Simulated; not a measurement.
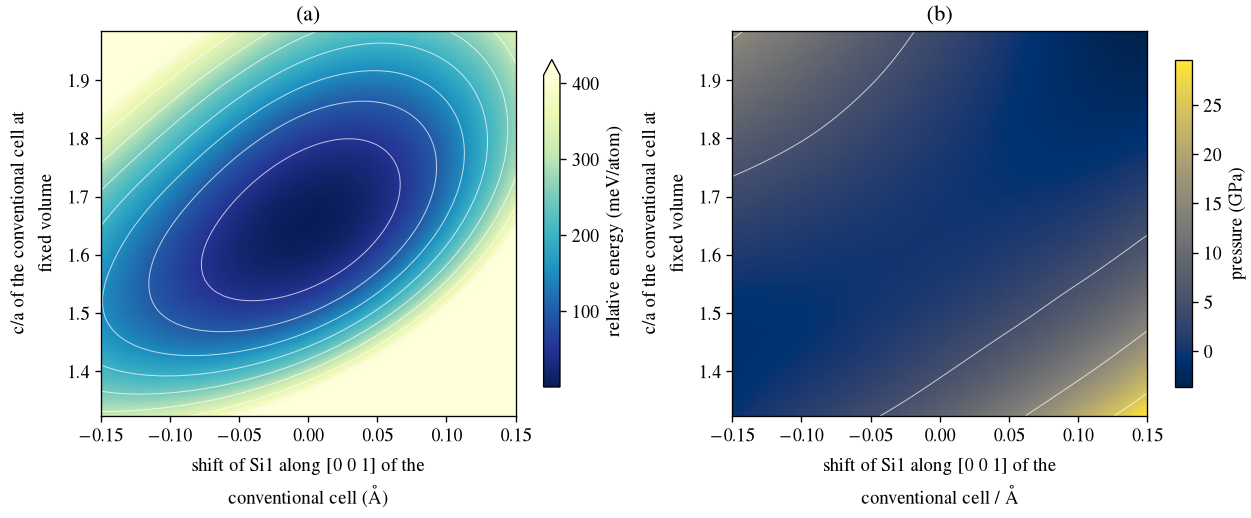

Si (P6_3/mmc, No. 194; 4 atoms in the cell). 
- The energy is mapped over a free internal coordinate and the cell.
- The first coordinate is: shift of Si1 along [0 0 1] of the conventional cell, Cartesian (0 0 1), its symmetry partners moved as symmetry demands (measured in the relaxed cell); the second: c/a of the conventional cell at fixed volume.
- Nothing is relaxed (all other coordinates fixed).
- The grid has 11 × 11 points.
- Points are written as (first, second).
- Energies are in meV/atom, from the lowest grid point.
- The band gap closes in part of the range.
- The calculation used DFT LDA, scalar-relativistic, plane waves, PAW. Settings: cutoff 420 eV, k-mesh 12×12×6 in the order of the run's cell vectors, gaussian smearing 0.03 eV, no spin polarisation.

Panel (a) is the energy; panel (b) is the computed pressure, in GPa.

Drawn: a smooth colour map with a few white contour lines, one colour for all values above the top of the scale. Between grid points the surface is interpolated.

How does the pressure vary over the map, and what is it at the lowest grid point?

It runs from −3.7 GPa at (0.15 Å, 1.985) to 29.6 GPa at (0.15 Å, 1.323). At the lowest grid point, (0.00 Å, 1.654), it is 0.0 GPa.

PAW datasets: the set soft_1.

Run time: the run behind this (4 atoms in its input) took 8.5 min on 2 threads of Arm Neoverse N1. Launch command: `dft run input.yaml --threads 2 --pin off --max-ram 4096MiB --backend cpu --events-out ev --progress --plain --runs-dir out`. The host was shared, so the time is rough. The program was a development build.
